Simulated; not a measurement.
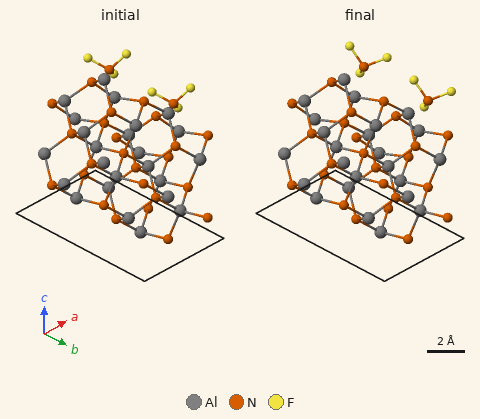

The structure of a slab of composition Al₁₂N₁₃F₃ (cut from the P6_3mc phase) before (left) and after (right) a constrained relaxation, at one scale.

The picture is a ball-and-stick view of the 1 × 2 repeat of the cell, outlined in the plane, without the vacuum (origin shifted), seen from a free direction.

Case: 1 NF3 a cell, flat, over a bridge Al-N site. The slab is the (1 0 0) face of AlN with NF3 on it. 12 atoms are held fixed.

Method: DFT PBE+D3(BJ), scalar-relativistic, plane waves, PAW. Settings: plane-wave cutoff 420 eV; k-point mesh 3 × 3 × 1; occupations gaussian; smearing width 0.05 eV; no spin polarisation; dipole correction; atoms relaxed in a fixed cell; force threshold 0.04 eV/Å; at most 100 steps.

Question: Describe what moved and what it gained.

Answer: The energy falls by 0.382 eV per cell of the calculation in 12 accepted moves (14 points after the start). Largest force component left free by the constraints: 3.4 eV/Å at the start, 0.0085 eV/Å at the end. The line search rejected the trial steps at points 10, 13 of the run, counted from 0. The forces were under the threshold at step 11 (counted from 0), but the run went on from there. An F atom moves most: 1.41 Å at 74° to the normal (+c side). Largest moves by element: F 1.41 Å, N 0.85 Å, Al 0.05 Å. The lattice vectors keep their values. Some distances before and after: F–N 1.351 → 1.389 Å, Al–N 1.834 → 1.842 Å, Al–N 1.769 → 1.777 Å, Al–N 1.969 → 1.962 Å. Bond angles that change, for instance: F–N–F 106.7° → 102.5°, F–N–F 106.7° → 103.7°. The run took 56 s on 4 threads of AMD EPYC 9R45 96-Core Processor (Zen 5), on a shared host, peak memory 1.7 GiB.

Limits of the set-up: the periodic images lie only 5.0 Å apart, so the values are limited by the cell's size.
